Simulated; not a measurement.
Here is a crystal structure:

```cif
data_structure
_symmetry_space_group_name_H-M 'P 3 m 1'
_symmetry_Int_Tables_number 156
_cell_length_a 3.3320
_cell_length_b 3.3320
_cell_length_c 5.3986
_cell_angle_alpha 90.000
_cell_angle_beta 90.000
_cell_angle_gamma 120.000
_cell_volume 51.91
loop_
_atom_site_label
_atom_site_type_symbol
_atom_site_symmetry_multiplicity
_atom_site_Wyckoff_symbol
_atom_site_fract_x
_atom_site_fract_y
_atom_site_fract_z
_atom_site_occupancy
Al1 Al 1 a 0.00000 0.00000 0.99848 1
Ga1 Ga 1 c 0.66667 0.33333 0.49828 1
N1 N 1 c 0.66667 0.33333 0.11197 1
N2 N 1 a 0.00000 0.00000 0.62767 1
```

Q: Before looking at a picture, describe the arrangement of atoms.

A: The material is AlGaN2. The space group is P3m1 (No. 156); the lattice is primitive hexagonal. The cell holds 4 atoms (1 Al, 1 Ga, 2 N), Z = 1. The polyhedra are AlN4 tetrahedra and GaN4 tetrahedra; they share corners. Each Al atom is coordinated by four N in a tetrahedral arrangement at 2.00 to 2.02 Å. Ga is coordinated by four N in a tetrahedral arrangement at 2.05 to 2.09 Å. N takes two kinds of site: 1c with three Al and one Ga in a tetrahedral arrangement (2.02 Å to Al, 2.09 Å to Ga); 1a with three Ga and one Al in a tetrahedral arrangement (2.05 Å to Ga, 2.00 Å to Al). The bonds build a three-dimensional framework.

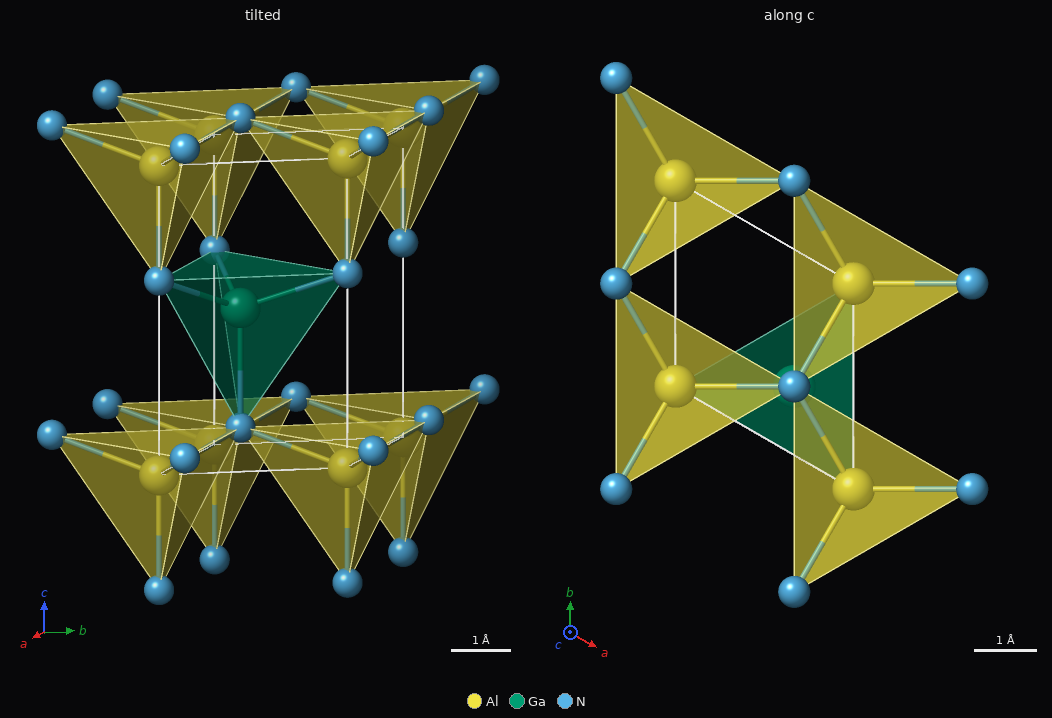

Polyhedral representation of a periodic structure, projected slightly off an axis and along the c axis. One conventional unit cell is framed, with atoms on its boundary repeated. Some neighbours outside the box are added.

Starting structure: a structure listed in the Materials Project. Later steps of the study changed the cell or its atoms. The atoms were relaxed in a fixed cell with DFT r2SCAN, scalar-relativistic, plane waves, PAW.

At this level of theory the run's own cell isn't at rest (stretched, at -25 GPa), so its distances can differ from those at equilibrium, the more so the softer the solid.

Time and hardware: the r2SCAN relaxation behind this (4 atoms in its input) took 77 s of wall time on one thread of Arm Neoverse V1, with a peak memory of 0.53 GiB. The command was `dft run input.yaml --threads 1 --pin off --max-ram 2560MiB --backend cpu --events-out ev --progress --plain --runs-dir out`. The host was shared, and the program was a development build.
